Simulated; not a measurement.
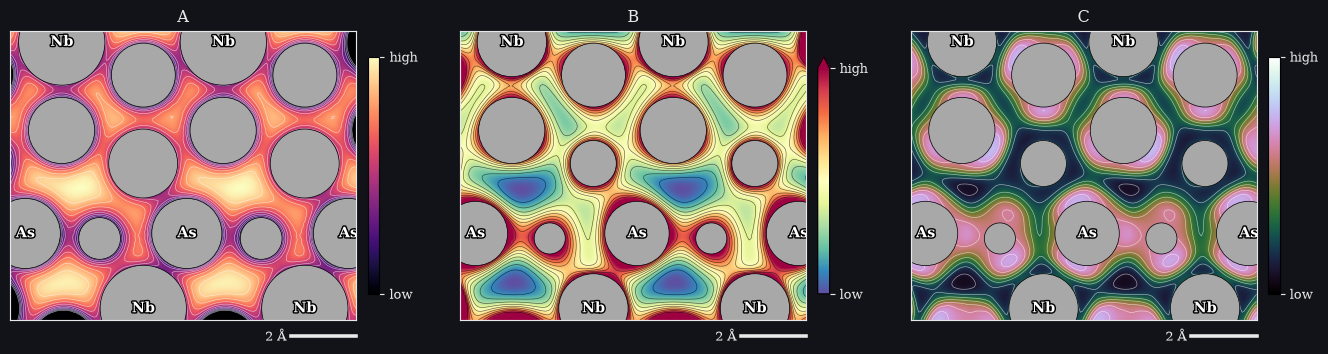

NbAs₂: 3 fields on the (101̄) plane of the conventional cell, with unlabelled colour scales. Grey discs cover the atomic cores.

Space group P-1; computed pressure about −2 GPa in this cell.

Level of theory: Kohn-Sham DFT of a periodic cell, PBEsol, built-in PAW.

**The panels show electron localisation function, electrostatic potential energy of an electron and valence pseudo-density in some order. Assign them.**

Panel A: electrostatic potential energy of an electron (low next to the atoms, rising into the space between them). Panel B: valence pseudo-density. Panel C: electron localisation function. From the grid: Nb–As (2.66 Å): ρ at the midpoint is about 0.41 e/Å³; the ELF is about 0.45 at the midpoint.

The PBEsol relaxation behind this (6 atoms in its input) took 23 s of wall time on 2 threads of AMD EPYC 9R45 (Zen 5), with a peak memory of 0.76 GiB. The host was shared, so the time is rough. The program was a development build.
